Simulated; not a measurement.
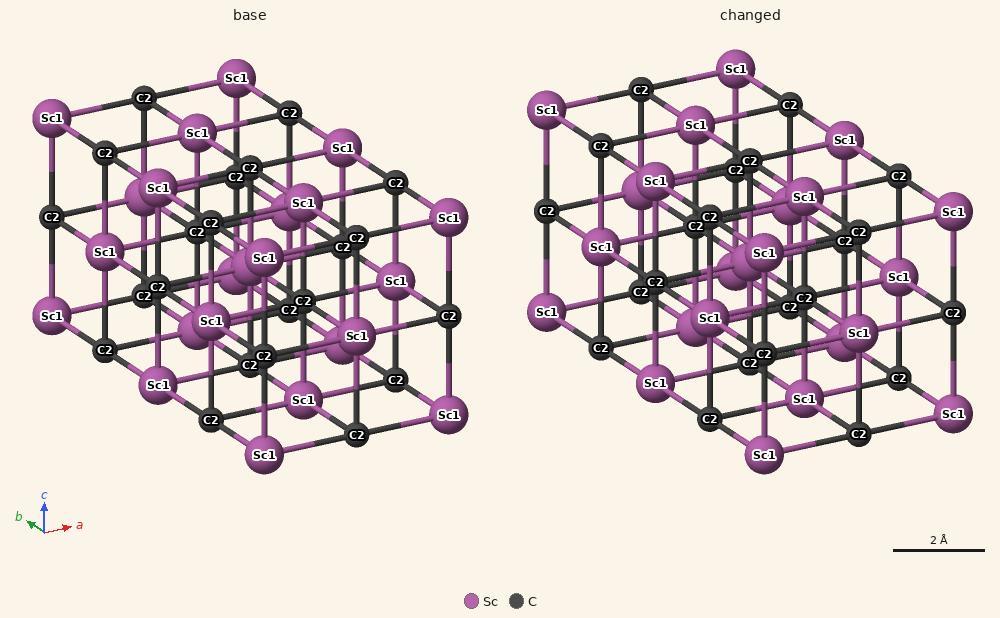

Left: a symmetric starting cell of ScC. Right: the same structure after one change, at the same scale. A ball-and-stick model of the conventional cell (4 times the calculation's cell), repeated 1 × 2 × 1 with one cell outlined, seen from a free direction. Lengths and directions refer to the drawn axes.

All numbers below come from DFT PBEsol, scalar-relativistic, plane waves, PAW. (plane-wave cutoff 420 eV; k-point mesh 16 × 16 × 16; occupations gaussian; smearing width 0.1 eV; no spin polarisation)

### What distinguishes the right structure from the left one?

All lengths are scaled by +2.5 % (volume +7.6 %), the atoms keeping their fractional coordinates. No relaxation follows. The starting cell wasn't computed here and needn't be at equilibrium, so the pressure needn't be due to the change alone.

### What does the change do?

The pressure is −14.2 GPa (not all of it need come from the change, since the unchanged cell can be under pressure at this level too). All forces vanish by symmetry. Near-neighbour distances before and after: C–Sc 2.343 → 2.401 Å. The space group stays Fm-3m (No. 225).

The PBEsol single point behind this (2 atoms in its input) took 5.5 s of wall time on one thread (processor not recorded). Command: `dft run input.yaml --threads 1 --pin off --max-ram 1331MiB --backend cpu --events-out ev --progress --plain --runs-dir out`. The program was a development build.
